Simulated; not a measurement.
**What a change does: single-point calculation on W**

System: W (Im-3m, 1 atom in the cell).
Method of the first run: DFT r2SCAN, scalar-relativistic, plane waves, PAW, no spin polarisation.

The structure derives from an entry of the Crystallography Open Database. Text and figures count atoms from 1; the logs count them from 0 in places.

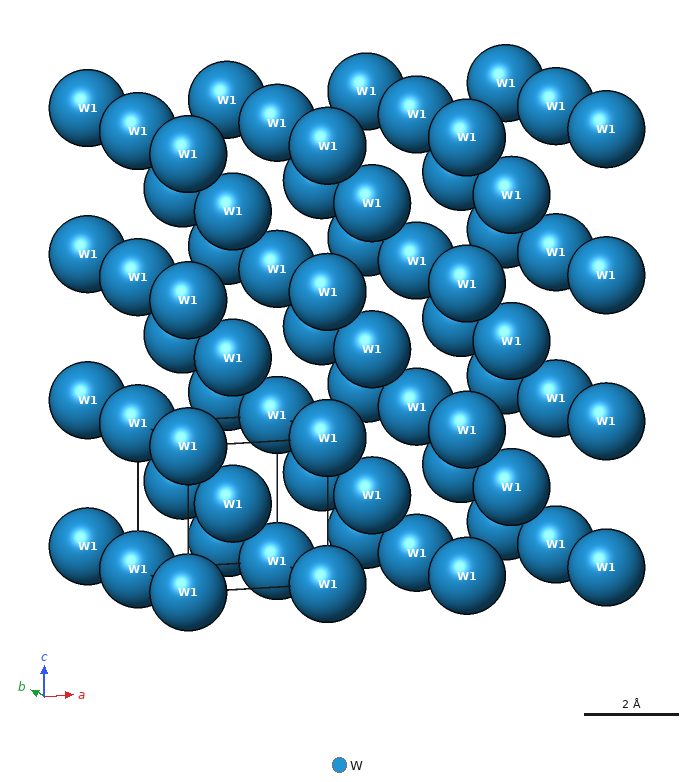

The input geometry (spheres-only view of the cell 2 times as large as that of the calculation, set on its symmetry axes, repeated 3 × 2 × 3, seen slightly off an axis; atoms are numbered from 1 in the order of the input).

**Input file, the first run**
```yaml
crystal:
  lattice:
    - [-1.582345, 1.582345, 1.582345]
    - [1.582345, -1.582345, 1.582345]
    - [1.582345, 1.582345, -1.582345]
  atoms:
    - { symbol: W, position: [0.0, 0.0, 0.0] }
basis:
  ecutwfc: 500
kpoints:
  mp_grid: { grid: [18, 18, 18] }
hamiltonian:
  xc: r2scan
scf:
  occupations: { method: gaussian, width: 0.1 }
output:
  forces: true
  stress: true
  eigenvalues: true
  populations: true
```

Command:
```bash
dft run input.yaml --threads 1 --pin off --max-ram 2560MiB --backend cpu --events-out ev --progress --plain --runs-dir out
```

Hardware: 1 thread of AMD EPYC (Zen 3), 192 GiB of memory available, shared host.

**Output, shortened to warnings, some set-up lines, iterations and results (the first run)**
```
Basis set: ecut = 500 eV, 381 PW (Γ), exchange–correlation on 80×80×80 points (64 copies of the dense FFT grid, shifted against one another)
Symmetry: 48 space group operations
k-points: 195 of 5832
Initial density: superposition of atomic densities (neutral atoms: chi_scale 0, normalization atom), corrected by the library's trained network
[...]
SCF iter   1: F=—  HF=-10397.277148 eV  |F-HF|=—  |Δ(HF+E_count)|=         —  Δρ=6.44e-3  dr2=2.27e-3  dr2_τ=5.26e-2  ethr=1.77e-3  ⟨swp⟩=5.0  Hψ=12626  notcnv=0
SCF iter   2: F=—  HF=-10397.293940 eV  |F-HF|=—  |Δ(HF+E_count)|=   1.68e-2  Δρ=3.66e-3  dr2=4.70e-4  dr2_τ=1.15e-4  ethr=1.62e-5  ⟨swp⟩=2.7  Hψ=5058  notcnv=0
SCF iter   3: F=—  HF=-10397.294526 eV  |F-HF|=—  |Δ(HF+E_count)|=   5.86e-4  Δρ=8.43e-4  dr2=2.58e-5  dr2_τ=1.40e-5  ethr=3.36e-6  ⟨swp⟩=2.4  Hψ=3067  notcnv=0
SCF iter   4: F=—  HF=-10397.294552 eV  |F-HF|=—  |Δ(HF+E_count)|=   2.60e-5  Δρ=3.46e-5  dr2=6.07e-8  dr2_τ=7.45e-8  ethr=1.84e-7  ⟨swp⟩=2.8  Hψ=3280  notcnv=0
SCF iter   5: F=-10397.294552 eV  HF=-10397.294552 eV  |F-HF|=6.80e-9  |Δ(HF+E_count)|=   2.01e-8  Δρ=1.17e-5  dr2=6.39e-9  dr2_τ=4.17e-9  ethr=4.34e-10  ⟨swp⟩=2.0  Hψ=3503  …
SCF iter   6: F=-10397.294552 eV  HF=-10397.294552 eV  |F-HF|=3.40e-10  |Δ(HF+E_count)|=   7.99e-9  Δρ=2.93e-6  dr2=4.27e-10  dr2_τ=1.53e-10  ethr=4.56e-11  ⟨swp⟩=2.2  …
SCF 1 converged in 6 iterations: F = -10397.294552 eV  dr2 = 4.27e-10
SCF converged after 6 iterations
Free energy (F): -10397.294552 eV
Harris-Foulkes:  -10397.294552 eV  (|F-HF|=3.40e-10)
Internal energy: -10397.291053 eV  (E = F + TS)
E sigma→0 (E₀):  -10397.292802 eV
Entropy (-TS):   -0.003499 eV (-3.499 meV/atom)
Fermi energy:    22.468874 eV
--- Per-component energies (eV) ---
  E_band       = -95.796596
  E_kinetic    = 450.974980
  E_local      = -599.220553  (includes V_loc(G=0)·N_el)
  E_nonlocal   = 1.021952
  E_hartree    = 215.652530
  E_xc         = -249.209785
  E_vxc        = -260.121429  (∫ρ·V_xc dr)
  E_paw        = -8593.153496  (= ΣΔE_a)
  E_vpaw       = -133.174430  (= ΣTr[D̂ρ^β])
  E_aug_tail   = -0.000055  (compensation charges beyond the density's cutoff)
  E_vtau       = 13.418135  (kinetic-family band-sum trace: ∫τ·v_τ [+ j·A + Jᵃ·Aᵃ] dr)
  E_ewald      = -1622.768677
  E_core_change = -0.587949  (= ΣΔE_core)
  E_smearing   = -0.003499  (= −TS)
  E_closure    = 0.000000  (closes the sum)
  Σ components = -10397.294552   (vs F -10397.294552, Δ=0.00e0)
--- Forces (eV/Å), atoms counted from 1 ---
  atom   1  W     -0.00000000    -0.00000000    -0.00000000
  max |Σ_I F_I| component: 1.07e-31 eV/Å
--- Stress (GPa, compression-positive) ---
        1.124337      -0.000000      -0.000000
        0.000000       1.124337      -0.000000
       -0.000000       0.000000       1.124337
  P = ⅓ Tr σ = 1.1243 GPa (11.243 kbar)
--- Löwdin populations: 1 site ---
  site symbol       q [e]
     0      W     13.8458
  spilling = 0.011016 (of n_electrons = 14.000000)
```

For the second run the input was changed thus:
```diff
-  mp_grid: { grid: [18, 18, 18] }
+  mp_grid: { grid: [8, 8, 8] }
-  populations: true
```

How does the second run compare with the first run?

The free energy of the second run is 9.5 meV per atom lower, which measures how much it depends on this numerical setting. The pressure goes from 1.12 to 1.51 GPa. The number of SCF iterations is the same. The irreducible k-points go from 195 to 29.

**Output, shortened to warnings, some set-up lines, iterations and results (the second run)**
```
Basis set: ecut = 500 eV, 381 PW (Γ), exchange–correlation on 80×80×80 points (64 copies of the dense FFT grid, shifted against one another)
Symmetry: 48 space group operations
k-points: 29 of 512
Initial density: superposition of atomic densities (neutral atoms: chi_scale 0, normalization atom), corrected by the library's trained network
[...]
SCF iter   1: F=—  HF=-10397.285320 eV  |F-HF|=—  |Δ(HF+E_count)|=         —  Δρ=7.26e-3  dr2=2.64e-3  dr2_τ=5.37e-2  ethr=1.77e-3  ⟨swp⟩=5.0  Hψ=1890  notcnv=0
SCF iter   2: F=—  HF=-10397.303265 eV  |F-HF|=—  |Δ(HF+E_count)|=   1.79e-2  Δρ=4.22e-3  dr2=6.39e-4  dr2_τ=1.29e-4  ethr=1.89e-5  ⟨swp⟩=2.9  Hψ=774  notcnv=0
SCF iter   3: F=—  HF=-10397.304006 eV  |F-HF|=—  |Δ(HF+E_count)|=   7.41e-4  Δρ=6.97e-4  dr2=2.00e-5  dr2_τ=1.38e-5  ethr=4.56e-6  ⟨swp⟩=2.4  Hψ=441  notcnv=0
SCF iter   4: F=—  HF=-10397.304022 eV  |F-HF|=—  |Δ(HF+E_count)|=   1.64e-5  Δρ=5.81e-5  dr2=1.32e-7  dr2_τ=1.55e-7  ethr=1.43e-7  ⟨swp⟩=2.3  Hψ=469  notcnv=0
SCF iter   5: F=-10397.304023 eV  HF=-10397.304023 eV  |F-HF|=7.27e-9  |Δ(HF+E_count)|=   5.65e-8  Δρ=9.46e-6  dr2=2.91e-9  dr2_τ=2.04e-9  ethr=9.41e-10  ⟨swp⟩=2.3  Hψ=476  …
SCF iter   6: F=-10397.304023 eV  HF=-10397.304023 eV  |F-HF|=3.17e-10  |Δ(HF+E_count)|=   7.95e-9  Δρ=2.31e-6  dr2=2.49e-10  dr2_τ=1.37e-10  ethr=2.08e-11  ⟨swp⟩=2.4  …
SCF 1 converged in 6 iterations: F = -10397.304023 eV  dr2 = 2.49e-10
SCF converged after 6 iterations
Free energy (F): -10397.304023 eV
Harris-Foulkes:  -10397.304023 eV  (|F-HF|=3.17e-10)
Internal energy: -10397.304023 eV  (E = F + TS)
E sigma→0 (E₀):  -10397.304023 eV
Entropy (-TS):   -0.000000 eV (-0.000 meV/atom)
Fermi energy:    22.271860 eV
--- Per-component energies (eV) ---
  E_band       = -95.802727
  E_kinetic    = 451.004113
  E_local      = -599.213202  (includes V_loc(G=0)·N_el)
  E_nonlocal   = 0.983215
  E_hartree    = 215.659372
  E_xc         = -249.230889
  E_vxc        = -260.137841  (∫ρ·V_xc dr)
  E_paw        = -8593.149950  (= ΣΔE_a)
  E_vpaw       = -133.169087  (= ΣTr[D̂ρ^β])
  E_aug_tail   = -0.000055  (compensation charges beyond the density's cutoff)
  E_vtau       = 13.411552  (kinetic-family band-sum trace: ∫τ·v_τ [+ j·A + Jᵃ·Aᵃ] dr)
  E_ewald      = -1622.768677
  E_core_change = -0.587949  (= ΣΔE_core)
  E_smearing   = -0.000000  (= −TS)
  E_closure    = 0.000000  (closes the sum)
  Σ components = -10397.304023   (vs F -10397.304023, Δ=0.00e0)
--- Forces (eV/Å), atoms counted from 1 ---
  atom   1  W     -0.00000000     0.00000000     0.00000000
  max |Σ_I F_I| component: 8.83e-32 eV/Å
--- Stress (GPa, compression-positive) ---
        1.511827       0.000000      -0.000000
        0.000000       1.511827       0.000000
        0.000000      -0.000000       1.511827
  P = ⅓ Tr σ = 1.5118 GPa (15.118 kbar)
```

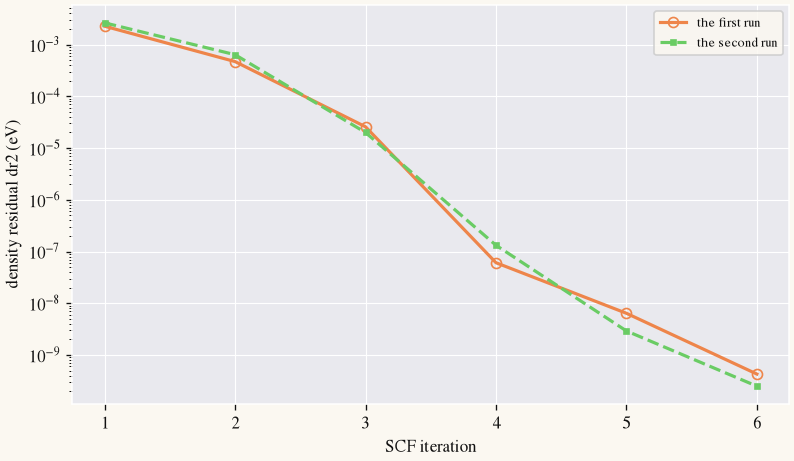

Convergence of the two runs: density residual dr2 against the SCF iteration. The first run takes 6 iterations in all, and the second run takes 6.

**The two runs side by side**

| quantity | the first run | the second run |
| --- | --- | --- |
| outcome | converged | converged |
| free energy per atom (eV) | −10397.2946 | −10397.3040 |
| energy per atom, smearing taken to zero (eV) | −10397.2928 | −10397.3040 |
| gap on the mesh (eV) | 0.00 | 0.00 |
| pressure (GPa) | 1.12 | 1.51 |
| largest force (eV/Å) | 0.000 | 0.000 |
| SCF iterations | 6 | 6 |
| irreducible k-points | 195 | 29 |
| plane waves at Γ | 381 | 381 |
| wall time (shared host) | 7.6 s | 1.5 s |

For both runs: Spin–orbit coupling is left out, which matters for W.
